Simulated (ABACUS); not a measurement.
# HgTe (Coloradoite) (F-43m) in ABACUS: tuning mixing gg0

Aim: find the choice of mixing gg0 that runs HgTe (Coloradoite) fastest, at PBE. This setting moves, with any that are tied to it; all else stays.

Everything below comes from runs of ABACUS 3.10.1. Logs are shortened: lines on timing, memory, paths and dates and some standing lists are left out, and cuts for length are marked.

**1. Starting point**

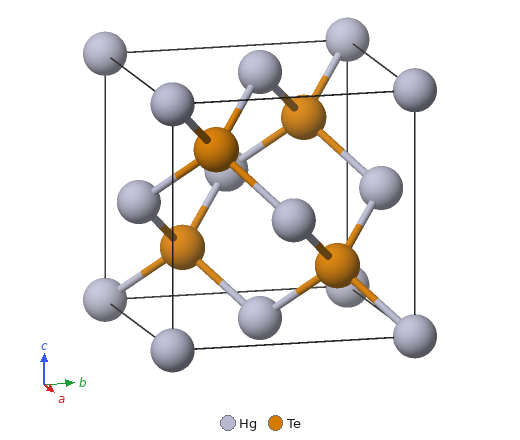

The structure, seen slightly off an axis (mercury light grey, tellurium orange).

**2. With mixing gg0 0**

The input, INPUT:

```
INPUT_PARAMETERS
suffix              HgTe
calculation         scf
basis_type          pw
pseudo_dir          ./
symmetry            1
dft_functional      pbe
ecutwfc             40
pseudo_rcut         10
nspin               1
nbands              13
ks_solver           dav
smearing_method     fd
smearing_sigma      0.00734986
scf_thr             1e-08
scf_nmax            60
mixing_type         broyden
mixing_beta         0.7
cal_force           1
cal_stress          1
ecutrho             320
mixing_gg0          0
kpar                4
```

The input, STRU:

```
ATOMIC_SPECIES
Hg 200.5920 hg_pbe_v1.uspp.F.UPF
Te 127.6000 te_pbe_v1.uspp.F.UPF

LATTICE_CONSTANT
1.8897261246

LATTICE_VECTORS
0.0000000000 3.2145000000 3.2145000000
3.2145000000 0.0000000000 3.2145000000
3.2145000000 3.2145000000 0.0000000000

ATOMIC_POSITIONS
Direct

Hg
0.0
1
0.0000000000 0.0000000000 0.0000000000 1 1 1

Te
0.0
1
0.7500000000 0.7500000000 0.7500000000 1 1 1
```

The input, KPT:

```
K_POINTS
0
Gamma
6 6 6 0 0 0
```

Potentials or basis: GBRV ultrasoft 1.5 PBE, plane waves.

Launch:

```
$ OMP_NUM_THREADS=1 mpirun -np 4 abacus > log
```

Wall time 14 s (4 MPI ranks of Intel Xeon 6975P-C (Granite Rapids), shared host); peak memory 0.88 GiB.

It converged, with:

* Free energy: -1827.1290 eV
* Pressure: 5.0 GPa
* Band gap on the k mesh: none (metal or under the smearing width)

**3. With mixing gg0 0.5**

INPUT: that of step 2 with these lines changed.

```diff
@@ -21,3 +21,3 @@
 ecutrho             320
-mixing_gg0          0
+mixing_gg0          0.5
 kpar                4
```

STRU is that of step 2.

KPT is that of step 2.

Potentials or basis: GBRV ultrasoft 1.5 PBE, plane waves.

Launch:

```
$ OMP_NUM_THREADS=1 mpirun -np 4 abacus > log
```

Wall time 14 s (4 MPI ranks of Intel Xeon 6975P-C (Granite Rapids), shared host); peak memory 0.88 GiB.

Results (log left out):

```
Free energy            : -1827.1290 eV
Pressure               : 5.0 GPa
Band gap on the k mesh : none (metal or under the smearing width)
```

**4. With mixing gg0 1**

INPUT: that of step 3 with these lines changed.

```diff
@@ -21,3 +21,3 @@
 ecutrho             320
-mixing_gg0          0.5
+mixing_gg0          1
 kpar                4
```

STRU is that of step 3.

KPT is that of step 3.

Launch:

```
$ OMP_NUM_THREADS=1 mpirun -np 4 abacus > log
```

Run time: 14 s. Hardware: 4 MPI ranks of Intel Xeon 6975P-C (Granite Rapids), shared host; peak memory 0.88 GiB.

The run converged. Its results:

* Free energy: -1827.1290 eV
* Pressure: 5.0 GPa
* Band gap on the k mesh: none (metal or under the smearing width)

**5. With mixing gg0 1.5**

INPUT: that of step 4 with these lines changed.

```diff
@@ -21,3 +21,3 @@
 ecutrho             320
-mixing_gg0          1
+mixing_gg0          1.5
 kpar                4
```

STRU is that of step 4.

KPT is that of step 4.

Launch:

```
$ OMP_NUM_THREADS=1 mpirun -np 4 abacus > log
```

It took 14 s on 4 MPI ranks of Intel Xeon 6975P-C (Granite Rapids), shared host; peak memory 0.88 GiB.

It converged, with:

```yaml
Free_energy: -1827.1290 eV
Pressure: 5.0 GPa
Band_gap_on_the_k_mesh: none (metal or under the smearing width)
```

**6. With mixing gg0 2**

INPUT: that of step 5 with these lines changed.

```diff
@@ -21,3 +21,3 @@
 ecutrho             320
-mixing_gg0          1.5
+mixing_gg0          2
 kpar                4
```

STRU is that of step 5.

KPT is that of step 5.

Potentials or basis: GBRV ultrasoft 1.5 PBE, plane waves.

Launch:

```
$ OMP_NUM_THREADS=1 mpirun -np 4 abacus > log
```

running log:

```text
ABACUS v3.10.1

               Atomic-orbital Based Ab-initio Computation at UStc

 ------------------------------------------------------------------------------------

 READING GENERAL INFORMATION
                           global_out_dir = OUT.HgTe/
                           global_in_card = INPUT
                               pseudo_dir = ./
                              orbital_dir =
                                    DSIZE = 4
                                    GSIZE = 1

 READING UNITCELL INFORMATION
                                    ntype = 2
                  lattice constant (Bohr) = 1.88973
              lattice constant (Angstrom) = 1

 READING ATOM TYPE 1
                               atom label = Hg
                      L=0, number of zeta = 1
                      L=1, number of zeta = 1
                      L=2, number of zeta = 1
             number of atom for this type = 1

 READING ATOM TYPE 2
                               atom label = Te
                      L=0, number of zeta = 1
                      L=1, number of zeta = 1
                      L=2, number of zeta = 1
             number of atom for this type = 1

                        TOTAL ATOM NUMBER = 2
DIRECT COORDINATES
    atom                   x                   y                   z     mag                  vx                  vy                  vz
taud_Hg1            0.0000000000        0.0000000000        0.0000000000  0.0000        0.0000000000        0.0000000000        0.0000000000
taud_Te1            0.7500000000        0.7500000000        0.7500000000  0.0000        0.0000000000        0.0000000000        0.0000000000

                          Volume (Bohr^3) = 448.298
                             Volume (A^3) = 66.4308

 Lattice vectors: (Cartesian coordinate: in unit of a_0)
                   +0             +3.2145             +3.2145
              +3.2145                  +0             +3.2145
              +3.2145             +3.2145                  +0
 Reciprocal vectors: (Cartesian coordinate: in unit of 2 pi/a_0)
            -0.155545           +0.155545           +0.155545
            +0.155545           -0.155545           +0.155545
            +0.155545           +0.155545           -0.155545
 The esolver type has been set to : ksdft_pw

                PAO radial cut off (Bohr) = 10

 Read in pseudopotential file is hg_pbe_v1.uspp.F.UPF
                     pseudopotential type = US
          exchange-correlation functional = PBE
                 nonlocal core correction = 1
                        valence electrons = 12
                                     lmax = 2
                           number of zeta = 3
                     number of projectors = 6
                           L of projector = 0
                           L of projector = 0
                           L of projector = 1
                           L of projector = 1
                           L of projector = 2
                           L of projector = 2
                PAO radial cut off (Bohr) = 10

 Read in pseudopotential file is te_pbe_v1.uspp.F.UPF
                     pseudopotential type = US
[... 195 lines left out ...]
     dq(describe PAO in reciprocal space) = 0.01
                                    max q = 763

 number of pseudo atomic orbitals for Hg is 3
WARNING: norm of atomic wavefunction # 2 of atomic type Hg is 0.999986, renormalized
WARNING: norm of atomic wavefunction # 3 of atomic type Hg is 0.989994, renormalized

 number of pseudo atomic orbitals for Te is 2
WARNING: norm of atomic wavefunction # 2 of atomic type Te is 0.999973, renormalized

 -------------------------------------------
 SELF-CONSISTENT
 -------------------------------------------
                                 init_chg = atomic

 PW ALGORITHM --------------- ION=   1  ELEC=   1--------------------------------

 Notice: Threshold on eigenvalues was too large.
 hsover_error=0.18 > DRHO=0.0529674
 Origin diag ethr = 0.01
 New diag ethr = 0.000294263

 Density error is 0.0502521778181
                          Error Threshold = 0.000294263303306
----------------------------------------------------------
     Energy           Rydberg                 eV
----------------------------------------------------------
 E_KohnSham     -134.2849383009      -1827.0403164704
 E_Harris       -135.6940988410      -1846.2129292130
 E_Fermi        0.4715613222         6.4159209380
----------------------------------------------------------
[... 75 lines left out ...]
 Density error is 4.64465972658e-09
                          Error Threshold = 3.81987517851e-10
----------------------------------------------------------
     Energy           Rydberg                 eV
----------------------------------------------------------
 E_KohnSham     -134.2914529993      -1827.1289534896
 E_KS(sigma->0) -134.2913339659      -1827.1273339578
 E_Harris       -134.2913195981      -1827.1271384728
 E_band         0.3579482057         4.8701351869
 E_one_elec     -32.1945835557       -438.0297810942
 E_Hartree      28.8898618725        393.0667358983
 E_xc           -53.5521250717       -728.6140409836
 E_Ewald        -77.4343681777       -1053.5486282466
 E_entropy(-TS) -0.0002380667        -0.0032390635
 E_descf        0.0000000000         0.0000000000
 E_exx          0.0000000000         0.0000000000
 E_Fermi        0.4778649358         6.5016860019
----------------------------------------------------------

 charge density convergence is achieved
 final etot is -1827.1289535 eV
 EFERMI = 6.5016860019 eV

 STATE ENERGY(eV) AND OCCUPATIONS    NSPIN == 1
 1/4 kpoint (Cartesian) = 0.0000 0.0000 0.0000 (1917 pws)
       1       -5.74240     0.00925926
       2       -1.07166     0.00925926
       3       -1.07166     0.00925926
       4       -1.07166     0.00925926
       5      -0.519817     0.00925926
       6      -0.519817     0.00925926
       7        5.68220     0.00925670
       8        6.39077     0.00696270
       9        6.39077     0.00696270
      10        6.39077     0.00696270
      11        10.5448    2.55668e-20
      12        10.5448    2.55668e-20
      13        10.5448    2.55668e-20
[... 32 lines left out ...]
       1       -5.14651      0.0370370
       2      -0.943429      0.0370370
       3      -0.943429      0.0370370
       4      -0.490304      0.0370370
       5      -0.490304      0.0370370
       6      -0.193975      0.0370370
       7       0.766321      0.0370370
       8        5.36225      0.0370366
       9        5.36225      0.0370366
      10        7.05866    0.000140630
      11        11.3826    2.35094e-23
      12        11.3826    2.35094e-23
      13        13.3137    9.64876e-32

------------------------------------------------------------------------------------------
 TOTAL-FORCE (eV/Angstrom)
------------------------------------------------------------------------------------------
                       Hg1         0.0000000000         0.0000000000         0.0000000000
                       Te1         0.0000000000         0.0000000000         0.0000000000
------------------------------------------------------------------------------------------

----------------------------------------------------------------
 TOTAL-STRESS (KBAR)
----------------------------------------------------------------
        50.2589012597        -0.0000000000        -0.0000000000
         0.0000000000        50.2589012597        -0.0000000000
         0.0000000000        -0.0000000000        50.2589012597
----------------------------------------------------------------
 TOTAL-PRESSURE: 50.258901 KBAR

 --------------------------------------------
 !FINAL_ETOT_IS -1827.1289534895786346 eV
 --------------------------------------------
```

It took 19 s on 4 MPI ranks of Intel Xeon 6975P-C (Granite Rapids), shared host; peak memory 0.88 GiB.

What came out:

```
Free energy            : -1827.1290 eV
Pressure               : 5.0 GPa
Band gap on the k mesh : none (metal or under the smearing width)
```

**7. The series at a glance**

```tsv
mixing gg0	energy less the last converged row (meV/atom)	SCF cycles	wall time (s)
0	0.00	7	14
0.5	0.00	7	14
1	0.00	7	14
1.5	0.00	7	14
2	0.00	8	19
```

Fastest here: 1 (14 s), level within noise with 0, 0.5, 1.5; slowest of those that converged: 2 (19 s). These are single runs, one after another on one machine, so differences under about a fifth mean little.
